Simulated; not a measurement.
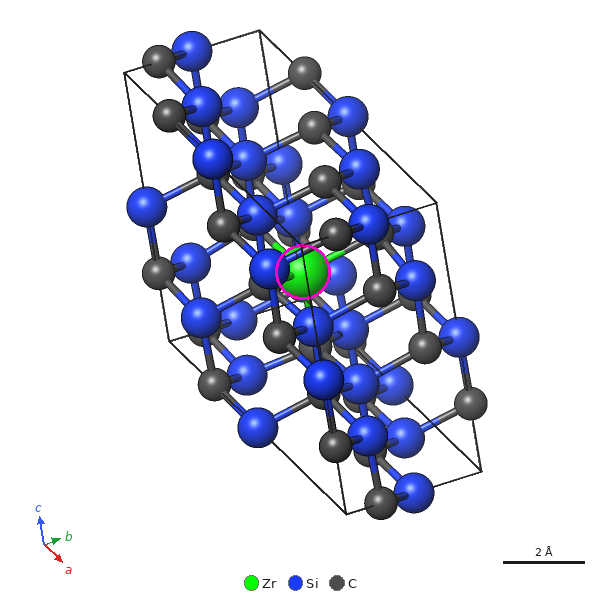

A ball-and-stick picture of a crystal structure, seen slightly off an axis. The frame is the supercell; atoms at its boundary are shown with their periodic copies. The host is SiC, in a cell of 32 sites, and the cell is neutral. A ring marks the defect's site.

> How does this supercell depart from the perfect host?

Zirconium on a silicon site (a substitutional impurity). It is bonded to four C in a tetrahedral arrangement at about 2.1 Å.

The atoms were relaxed in the host's cell with the program, DFT PBEsol, scalar-relativistic, plane waves, PAW.

The PBEsol relaxation behind this (32 atoms in its input) took 10 s on 8 threads of Arm Neoverse V1, with a peak memory of 0.71 GiB. The machine was shared, and the program was a development build.
